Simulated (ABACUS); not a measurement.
**Ni: geometry relaxation (part 1 of 3)**

- system: Ni (1 atom in the cell)
- method: Kohn-Sham DFT of a periodic cell, r2SCAN, SG15 ONCV 1.2 PBE, spin-polarised (ABACUS 3.10.1)

The structure derives from a Materials Project entry.

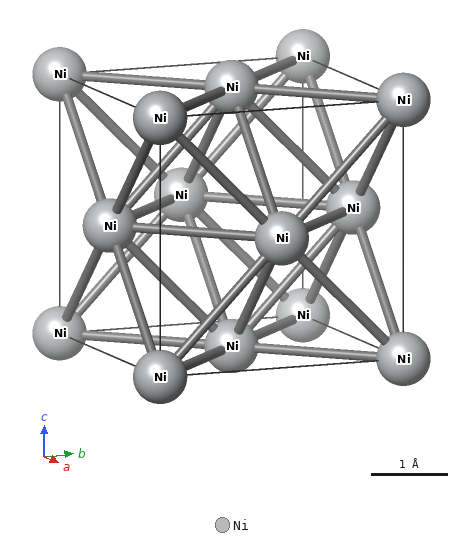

Fig. 1: The starting structure (ball-and-stick view of the cell 4 times as large as that of the calculation, set on its symmetry axes, seen slightly off an axis).

**Summary**

```tsv
quantity	value
outcome	converged
space group (tolerance 0.01 Å)	Fm-3m (225)
electrons treated	18
free energy	−4194.5970 eV
Fermi energy	20.629 eV
net moment of the cell	0.73 μB
integrated absolute moment	0.88 μB
pressure	0.03 GPa
final volume	10.56 Å³
largest force (length of the vector) at the end	under 0.001 eV/Å
final cell	a = 2.463 Å, b = 2.463 Å, c = 2.463 Å, α = 60.00°, β = 60.00°, γ = 60.00°
hardware	4 threads of Intel Xeon (Granite Rapids), 16 GiB of memory available, shared host
```

**Notes**

Points of doubt noted for this run: home made orbitals.

**Input**
```
INPUT_PARAMETERS
suffix              Ni
calculation         cell-relax
basis_type          lcao
pseudo_dir          ./
orbital_dir         ./
symmetry            1
dft_functional      MGGA_X_R2SCAN+MGGA_C_R2SCAN
ecutwfc             100
pseudo_rcut         10
nspin               2
nbands              14
ks_solver           genelpa
smearing_method     fd
smearing_sigma      0.00367493
scf_thr             1e-07
scf_nmax            100
mixing_type         broyden
mixing_beta         0.4
cal_force           1
cal_stress          1
mixing_tau          1
out_mul             1
relax_nmax          60
force_thr_ev        0.01
relax_method        cg
out_stru            1
stress_thr          0.5
```

**File STRU**
```
ATOMIC_SPECIES
Ni 58.6934 Ni_ONCV_PBE-1.2.upf

NUMERICAL_ORBITAL
Ni_confined-atom_7au_3s2p2d1f.orb

LATTICE_CONSTANT
1.8897261246

LATTICE_VECTORS
0.0000000000 1.7375729330 1.7375729330
1.7375729330 0.0000000000 1.7375729330
1.7375729330 1.7375729330 0.0000000000

ATOMIC_POSITIONS
Direct

Ni
0.0
1
0.0000000000 0.0000000000 0.0000000000 1 1 1 mag 1
```

**File KPT**
```
K_POINTS
0
Gamma
10 10 10 0 0 0
```

Launch command:
```bash
OMP_NUM_THREADS=1 mpirun -np 4 abacus > log
```

**Log**
```
ABACUS v3.10.1

               Atomic-orbital Based Ab-initio Computation at UStc

 ------------------------------------------------------------------------------------

 READING GENERAL INFORMATION
                           global_out_dir = OUT.Ni/
                           global_in_card = INPUT
                               pseudo_dir = ./
                              orbital_dir = ./
                                    DSIZE = 4
                                    GSIZE = 1

 READING UNITCELL INFORMATION
                                    ntype = 1
                  lattice constant (Bohr) = 1.88973
              lattice constant (Angstrom) = 1

 READING ATOM TYPE 1
                               atom label = Ni
                      L=0, number of zeta = 3
                      L=1, number of zeta = 2
                      L=2, number of zeta = 2
                      L=3, number of zeta = 1
             number of atom for this type = 1
               magnetization of element 1 = 1

                        TOTAL ATOM NUMBER = 1
DIRECT COORDINATES
    atom                   x                   y                   z     mag                  vx                  vy                  vz
taud_Ni1            0.0000000000        0.0000000000        0.0000000000  1.0000        0.0000000000        0.0000000000        0.0000000000

                          Volume (Bohr^3) = 70.8037
                             Volume (A^3) = 10.492

 Lattice vectors: (Cartesian coordinate: in unit of a_0)
                   +0            +1.73757            +1.73757
             +1.73757                  +0            +1.73757
             +1.73757            +1.73757                  +0
 Reciprocal vectors: (Cartesian coordinate: in unit of 2 pi/a_0)
            -0.287758           +0.287758           +0.287758
            +0.287758           -0.287758           +0.287758
            +0.287758           +0.287758           -0.287758
 The esolver type has been set to : ksdft_lcao

                PAO radial cut off (Bohr) = 10

 Read in pseudopotential file is Ni_ONCV_PBE-1.2.upf
                     pseudopotential type = NC
          exchange-correlation functional = PBE
                 nonlocal core correction = 0
                        valence electrons = 18
                                     lmax = 2
                           number of zeta = 0
                     number of projectors = 6
                           L of projector = 0
                           L of projector = 0
                           L of projector = 1
                           L of projector = 1
                           L of projector = 2
                           L of projector = 2
 XC functional updated to : MGGA_X_R2SCAN+MGGA_C_R2SCAN
          exchange-correlation functional = MGGA_X_R2SCAN+MGGA_C_R2SCAN
     initial pseudo atomic orbital number = 0
 The readin total magnetization is 1

 SETUP THE ELECTRONS NUMBER
            electron number of element Ni = 18
      total electron number of element Ni = 18
            AUTOSET number of electrons:  = 18
                           occupied bands = 9
                                   NLOCAL = 26
                                   NBANDS = 14
                                   NBANDS = 14
                                   NLOCAL = 26

%%%%%%%%%%%%%%%%%%%%%%%%%%%%%%%%%%%%%%%%%%%%%%%%%%%%%%%%%%%%%%%%%%%%%%%%%%%%%%%%%%%%%%%%%%%%%%%%%%%%%%%%%%
 Warning: the number of valence electrons in pseudopotential > 10 for Ni: [Ar] 3d8 4s2
 Pseudopotentials with additional electrons can yield (more) accurate outcomes, but may be less efficient.
 If you're confident that your chosen pseudopotential is appropriate, you can safely ignore this warning.
%%%%%%%%%%%%%%%%%%%%%%%%%%%%%%%%%%%%%%%%%%%%%%%%%%%%%%%%%%%%%%%%%%%%%%%%%%%%%%%%%%%%%%%%%%%%%%%%%%%%%%%%%%

 SETUP THE PLANE WAVE BASIS
 energy cutoff for charge/potential (unit:Ry) = 400
            fft grid for charge/potential = [ 30, 30, 30 ]
                        fft grid division = [ 2, 2, 2 ]
        big fft grid for charge/potential = [ 15, 15, 15 ]
                                     nbxx = 900
                                     nrxx = 7200

 SETUP PLANE WAVES FOR CHARGE/POTENTIAL
                    number of plane waves = 9577
                         number of sticks = 595

 PARALLEL PW FOR CHARGE/POTENTIAL
     PROC   COLUMNS(POT)             PW
        1            148           2394
        2            148           2394
        3            150           2395
        4            149           2394
 --------------- sum -------------------
        4            595           9577
                            number of |g| = 148
                                  max |g| = 36.1028
                                  min |g| = 0

----------- Double Check Mixing Parameters Begin ------------
mixing_type: broyden
mixing_beta: 0.4
mixing_gg0: 1
mixing_gg0_min: 0.1
mixing_beta_mag: 1.6
mixing_gg0_mag: 0
mixing_ndim: 8
----------- Double Check Mixing Parameters End ------------

 LATTICE VECTORS: (CARTESIAN COORDINATE: IN UNIT OF A0)
                   +0            +1.73757            +1.73757
             +1.73757                  +0            +1.73757
             +1.73757            +1.73757                  +0
                       right hand lattice = 1
                                   NORM_A = 2.4573
                                   NORM_B = 2.4573
                                   NORM_C = 2.4573
                           ALPHA (DEGREE) = 60
                           BETA  (DEGREE) = 60
                           GAMMA (DEGREE) = 60

 The lattice vectors have been changed (STRU_SIMPLE.cif)

(for optimal symmetric configuration:)
                             BRAVAIS TYPE = 3
                     BRAVAIS LATTICE NAME = 03. Cubic F (face-centered)
                                    ibrav = 3
                                    IBRAV = 3
                                  BRAVAIS = FACE CENTERED CUBIC
                       LATTICE CONSTANT A = 3.47515
Original cell was already a primitive cell.
                        ROTATION MATRICES = 48
              PURE POINT GROUP OPERATIONS = 48
                   SPACE GROUP OPERATIONS = 48
                              POINT GROUP = O_h
               POINT GROUP IN SPACE GROUP = O_h

 SETUP K-POINTS
                                    nspin = 2
                   Input type of k points = Monkhorst-Pack(Gamma)
                                   nkstot = 1000
                       right hand lattice = 1
(for reciprocal lattice: )
                             BRAVAIS TYPE = 2
                     BRAVAIS LATTICE NAME = 02. Cubic I (body-centered)
                                    ibrav = 2
                       right hand lattice = 1
(for k-lattice: )
                             BRAVAIS TYPE = 2
                     BRAVAIS LATTICE NAME = 02. Cubic I (body-centered)
                                    ibrav = 2
                       right hand lattice = 1
                        ROTATION MATRICES = 48
                               nkstot_ibz = 47
K-POINTS REDUCTION ACCORDING TO SYMMETRY
     IBZ    DIRECT_X    DIRECT_Y    DIRECT_Z  WEIGHT  ibz2bz
       1  0.00000000  0.00000000  0.00000000  0.0010       0
       2  0.10000000  0.10000000  0.10000000  0.0080       1
       3  0.20000000  0.20000000  0.20000000  0.0080       2
       4  0.30000000  0.30000000  0.30000000  0.0080       3
       5  0.40000000  0.40000000  0.40000000  0.0080       4
       6  0.50000000  0.50000000  0.50000000  0.0040       5
       7  0.10000000  0.10000000  0.00000000  0.0060      11
       8  0.20000000  0.20000000  0.10000000  0.0240      12
       9  0.30000000  0.30000000  0.20000000  0.0240      13
      10  0.40000000  0.40000000  0.30000000  0.0240      14
      11  0.50000000  0.50000000  0.40000000  0.0240      15
      12  0.50000000  0.40000000  0.40000000  0.0240      16
      13  0.40000000  0.30000000  0.30000000  0.0240      17
      14  0.30000000  0.20000000  0.20000000  0.0240      18
      15  0.10000000  0.10000000  0.20000000  0.0120      19
      16  0.20000000  0.20000000  0.00000000  0.0060      22
      17  0.30000000  0.30000000  0.10000000  0.0240      23
      18  0.40000000  0.40000000  0.20000000  0.0240      24
      19  0.50000000  0.50000000  0.30000000  0.0240      25
      20 -0.40000000  0.40000000  0.40000000  0.0240      26
      21  0.50000000  0.30000000  0.30000000  0.0240      27
      22  0.40000000  0.20000000  0.20000000  0.0120      28
      23  0.30000000  0.30000000  0.00000000  0.0060      33
      24  0.40000000  0.40000000  0.10000000  0.0240      34
      25  0.50000000  0.50000000  0.20000000  0.0240      35
      26 -0.30000000  0.40000000  0.40000000  0.0240      36
      27 -0.40000000  0.30000000  0.30000000  0.0120      37
      28  0.40000000  0.40000000  0.00000000  0.0060      44
      29  0.50000000  0.50000000  0.10000000  0.0240      45
      30 -0.20000000  0.40000000  0.40000000  0.0120      46
[... 17 further k points ...]

                               nkstot now = 47
[... K-POINTS DIRECT COORDINATES: 47 rows ...]

           k-point number in this process = 47
       minimum distributed K point number = 47
[... stars of the k points ...]
                             nks(nspin=2) = 94
                          nkstot(nspin=2) = 94

[... K-POINTS CARTESIAN COORDINATES: 94 rows ...]

[... K-POINTS DIRECT COORDINATES: 94 rows ...]

 SETUP PLANE WAVES FOR WAVE FUNCTIONS
     energy cutoff for wavefunc (unit:Ry) = 100
              fft grid for wave functions = [ 30, 30, 30 ]
                    number of plane waves = 1807
                         number of sticks = 199

 PARALLEL PW FOR WAVE FUNCTIONS
     PROC   COLUMNS(POT)             PW
        1             50            453
        2             49            451
        3             50            451
        4             50            452
 --------------- sum -------------------
        4            199           1807

 SET NONLOCAL PSEUDOPOTENTIAL PROJECTORS
 max number of nonlocal projetors among all species is 6

 -------------------------------------------
 STEP OF RELAXATION : 1
 -------------------------------------------

 SETUP SEARCHING RADIUS FOR PROGRAM TO SEARCH ADJACENT ATOMS
                  longest orb rcut (Bohr) = 7
   longest nonlocal projector rcut (Bohr) = 2.3
                     search radius (Bohr) = 18.6
              searching radius is (Bohr)) = 18.6
         searching radius unit is (Bohr)) = 1.89
                         PeriodicBoundary = 1
                        Radius(unit:lat0) = 9.84
                                   glayer = [ 6, 6, 6 ]
                             glayer_minus = [ 5, 5, 5 ]

Find the coordinate range of the input atom(unit:lat0).
                                  min_tau = [ -17.4, -17.4, -17.4 ]
                                  max_tau = [ 17.4, 17.4, 17.4 ]
                                BoxNumber = [ 11, 11, 11 ]

 SETUP EXTENDED REAL SPACE GRID FOR GRID INTEGRATION
                          real space grid = [ 30, 30, 30 ]
                 big cell numbers in grid = [ 15, 15, 15 ]
             meshcell numbers in big cell = [ 2, 2, 2 ]
                        extended fft grid = [ 28, 28, 28 ]
                dimension of extened grid = [ 72, 72, 72 ]
                            UnitCellTotal = 125
              Atom number in sub-FFT-grid = 1
    Local orbitals number in sub-FFT-grid = 26
                                ParaV.nnr = 52221
                                 init_chg = atomic

 LCAO ALGORITHM --------------- ION=   1  ELEC=   1--------------------------------
          total magnetism (Bohr mag/cell) = 0.733717
       absolute magnetism (Bohr mag/cell) = 0.775499
                        nelec for spin up = 9.36686
                      nelec for spin down = 8.63314

 Density error is 0.0226534135103
----------------------------------------------------------
     Energy           Rydberg                 eV
----------------------------------------------------------
 E_KohnSham     -308.3139492630      -4194.8264828591
 E_Harris       -307.9903009357      -4190.4230214602
 E_Fermi        1.4983310536         20.3858398197
----------------------------------------------------------

 LCAO ALGORITHM --------------- ION=   1  ELEC=   2--------------------------------
          total magnetism (Bohr mag/cell) = 0.73183
       absolute magnetism (Bohr mag/cell) = 0.881984
                        nelec for spin up = 9.36592
                      nelec for spin down = 8.63408

 Density error is 0.0115706537426
----------------------------------------------------------
     Energy           Rydberg                 eV
```
